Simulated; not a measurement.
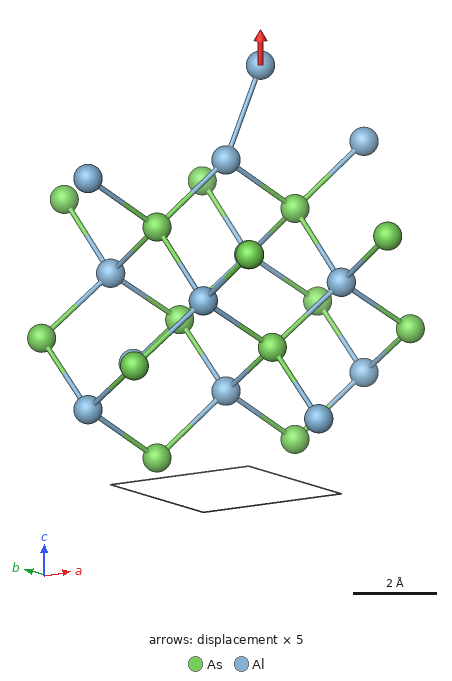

A constrained relaxation of a slab of composition Al4As3 (cut from the F-43m phase). The starting structure is drawn; red arrows show the displacements, magnified 5 times.

The picture is a ball-and-stick view of the cell of the calculation, outlined in the plane, without the vacuum, seen from a free direction.

Case: Al over the place (1/4, 0/4) of the surface cell, its height relaxed. The slab is the (1 0 0) face of AlAs with Al on it. 6 atoms are held fixed.

The calculation used DFT PBEsol, scalar-relativistic, plane waves, PAW. (plane-wave cutoff 420 eV; k-point mesh 7 × 7 × 1; occupations gaussian; smearing width 0.05 eV; collinear spin; dipole correction; atoms relaxed in a fixed cell; force threshold 0.02 eV/Å; at most 25 steps)

### Which element moves most?

Aluminium: up to 0.18 Å, against 0.00 Å for arsenic.

### What did the optimiser do to the structure, and how much energy did it gain?

An Al atom moves most: 0.18 Å along the normal (+c). As stays in place. The cell doesn't change. Near-neighbour distances that change, for instance: Al–Al 2.436 → 2.600 Å. The energy falls by 66.6 meV per cell of the calculation in 3 geometry steps. Largest force component left free by the constraints: 0.81 eV/Å at the start, 0.00063 eV/Å at the end.

Limits of the set-up: the periodic images lie only 4.0 Å apart, so the values are limited by the cell's size.

The PBEsol relaxation behind this (7 atoms in its input) took 3.3 min (wall time) on 2 threads of Arm Neoverse V2, with a peak memory of 0.81 GiB. Launch command: `dft run input.yaml --threads 2 --pin off --max-ram 5120MiB --backend cpu --events-out ev --progress --plain --runs-dir out`. The host was shared with other jobs. The program was a development build.
